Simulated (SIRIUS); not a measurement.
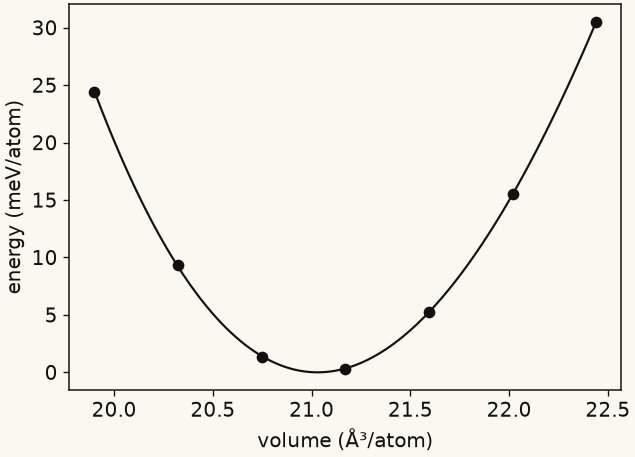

The picture above shows the energy against volume.

Calculation (SIRIUS 7.12.0): all-electron LAPW DFT, no spin polarisation; energies at scaled volumes of the given cell, shape and fractions fixed, counted from the fit's minimum, third-order Birch-Murnaghan fit. Level: PBEsol.

Q: For which of these solids was it computed?
A. TePd, P6_3/mmc (No. 194)
B. MoP, P-6m2 (No. 187)
C. LiBr, Fm-3m (No. 225)

A: A, TePd: energy from 0.29 meV/atom to 30.50 meV/atom, V0 21.03 Å³/atom, B0 117 GPa. The others give: LiBr, energy from 0.18 meV/atom to 19.39 meV/atom, V0 19.78 Å³/atom, B0 28.8 GPa; MoP, energy from 0.19 meV/atom to 55.99 meV/atom, V0 14.12 Å³/atom, B0 243 GPa.

For MoP, limits of the calculation: the atomic fractions, and in a volume scan the shape, are frozen while scaling, which makes layered, chain and framework solids too stiff.

For TePd, limits of the calculation: the atomic fractions, and in a volume scan the shape, are frozen while scaling, which makes layered, chain and framework solids too stiff.

Cost: 3 timed runs behind this (PBEsol equation of state; inputs of 2 to 4 atoms) took 3.9 to 18 min of wall time each, on one thread of various Intel Xeon processors. The hosts were shared with other jobs.
